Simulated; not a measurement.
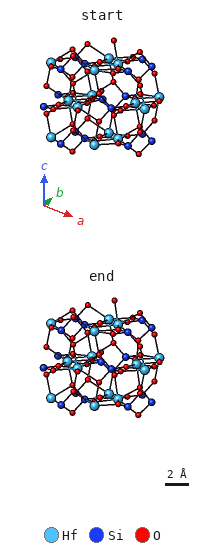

The structure of a defect cell of composition Hf$_{6}$Si$_{6}$O$_{23}$ (cell charge +1) before (top) and after (bottom) a relaxation, at one scale.

The picture is a ball-and-stick view of the atoms within 5.8 Å of the atom that moves most (axes of the conventional cell (2 times the calculation's cell) (origin shifted)), seen slightly off an axis. Lengths and directions refer to the drawn axes.

These are results of an electronic-structure code, DFT PBEsol, scalar-relativistic, plane waves, PAW, not measurements. (plane-wave cutoff 420 eV; k-point mesh 2 × 2 × 2; occupations gaussian; smearing width 0.02 eV; collinear spin; atoms relaxed in a fixed cell; force threshold 0.03 eV/Å; at most 40 steps)

Q: Describe what moved and what it gained.

A: The largest move is that of a Si atom, 0.20 Å roughly along [−1 0 −3]. By element the largest moves are Si 0.20 Å, O 0.12 Å, Hf 0.12 Å. The lattice vectors keep their values. Among the contacts that change: Hf–O 2.248 → 2.173 Å, O–Si 1.685 → 1.615 Å, Hf–O 2.295 → 2.227 Å, Hf–O 2.235 → 2.294 Å. Among the angles between lasting bonds that change: Hf–O–Si 95.2° → 109.0°, Hf–O–Si 154.6° → 141.9°, O–Si–O 108.7° → 117.1°. After 5 geometry steps the energy has fallen by 0.683 eV per cell of the calculation. Largest force component: 3.1 eV/Å at the start, 0.0077 eV/Å at the end. The program noted that the starting moments weren't kept.

Limits of the set-up: the k-point mesh may be coarse for a cell with partly filled bands; the periodic images lie only 6.6 Å apart, so the values are limited by the cell's size; the cell is charged, on a uniform background, and energies carry no finite-size correction.

The PBEsol relaxation behind this (35 atoms in its input) needed 3.2 min of wall time on 8 threads of Arm Neoverse N1, with a peak memory of 3 GiB. Launch command: `dft run input.yaml --threads 8 --pin off --max-ram 16384MiB --backend cpu --events-out ev --progress --plain --runs-dir out`. The host was shared, and the program was a development build.
